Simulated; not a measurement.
# VS$_{2}$: what the fields show

The calculation's input:

```
crystal:
  lattice:
    - [3.2696652275, 0.0, 0.0]
    - [-1.6348326138, 2.8316131489, 0.0]
    - [0.0, 0.0, 5.93307177]
  atoms:
    - { symbol: V, position: [0.005785, 0.005757, 0.005313], spin: 2.0 }
    - { symbol: S, position: [0.351012, 0.674697, 0.243973] }
    - { symbol: S, position: [0.684494, 0.346395, 0.748265] }
hamiltonian:
  xc: pbe
  pseudopotentials: { kind: paw }
magnetization:
  spin_polarized: true
kpoints:
  mp_grid: { grid: [9, 9, 5] }
scf:
  occupations: { method: fermi_dirac, width: 0.05 }
output:
  forces: true
  stress: true
  eigenvalues: true
  write_density: true
  write_potential: true
  elf: true
  volumetric_format: npy
```

Run with:

```sh
dft run input.yaml --threads 2 --pin off --max-ram 5120MiB --backend cpu --events-out ev --progress --plain --runs-dir out
```

Below, planes, directions and counts refer to the conventional cell (a = 3.27 Å, b = 3.27 Å, c = 5.93 Å, α = 90.00°, β = 90.00°, γ = 120.00°).

Space group P1; a structure from a database of computed crystals, not necessarily the ambient phase; changed on purpose from its base cell (atoms moved at random by about 0.05 A); not relaxed (largest force 0.9 eV/Å); computed pressure about −4 GPa in this cell; spin-polarised.

All numbers below come from an electronic-structure code, Kohn-Sham DFT of a periodic cell, PBE, built-in PAW.

Core electrons are frozen (PAW), and the valence fields are smoothed inside the atomic spheres.

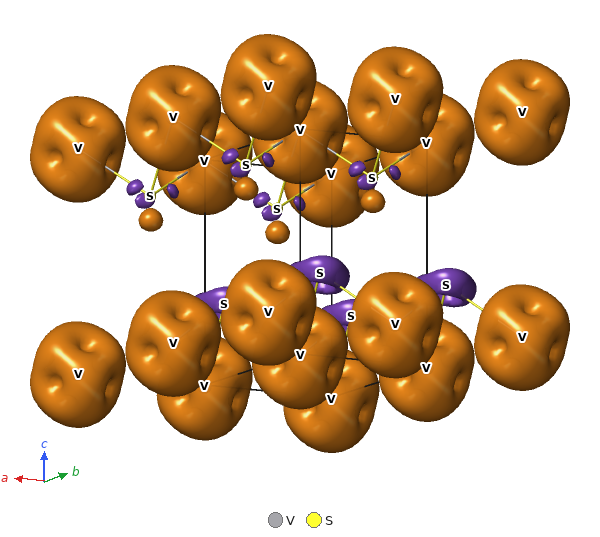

Figure 1. Isosurfaces of the spin density (up minus down) at +0.02 (orange) and −0.02 e/Å³ (purple), seen at an oblique angle. Sticks mark near contacts.

Q: Where is the spin, and how is it ordered?

A: The spin density sits on V: +0.7 μB in one cell of 3 atoms, with smaller moments on S (up to −0.05 μB): parallel moments, as they must be, since the calculation's own cell holds one magnetic site. The cell of the calculation (3 atoms) carries 0.7 μB of net spin moment.

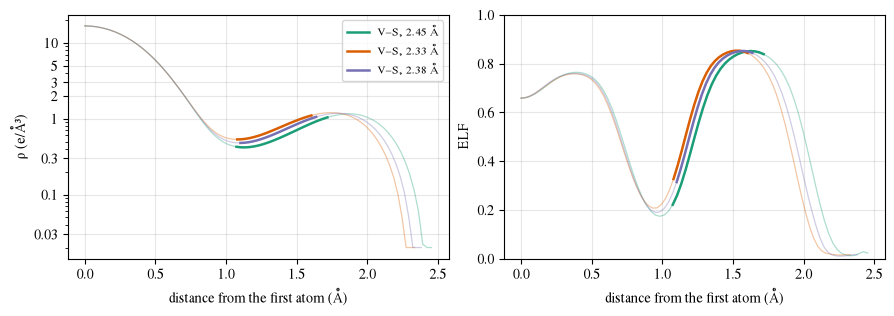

Figure 2. Valence pseudo-density and ELF along straight lines between neighbouring atoms. Thin, pale parts lie inside the atomic spheres.

Q: What can be read from the curves?

A: V–S (2.45 Å): ρ at the midpoint is about 0.44 e/Å³; the ELF peaks at about 0.85 in the valence shell of S, 0.8 Å from its nucleus, and is about 0.50 at the midpoint.
V–S (2.33 Å): ρ is about 0.55 e/Å³ halfway; the ELF peaks at about 0.85 in the valence shell of S, 0.8 Å from its nucleus, and is about 0.50 at the midpoint.
V–S (2.38 Å): ρ at the midpoint is about 0.5 e/Å³; the ELF peaks at about 0.85 in the valence shell of S, 0.8 Å from its nucleus, and is about 0.50 at the midpoint.

Q: Does the calculation make it a metal, or give it a gap?

A: It has no gap at the Fermi level in this calculation; for some compounds with open d or f shells that is a failure of the functional, or of the magnetic order tried, and not a property.
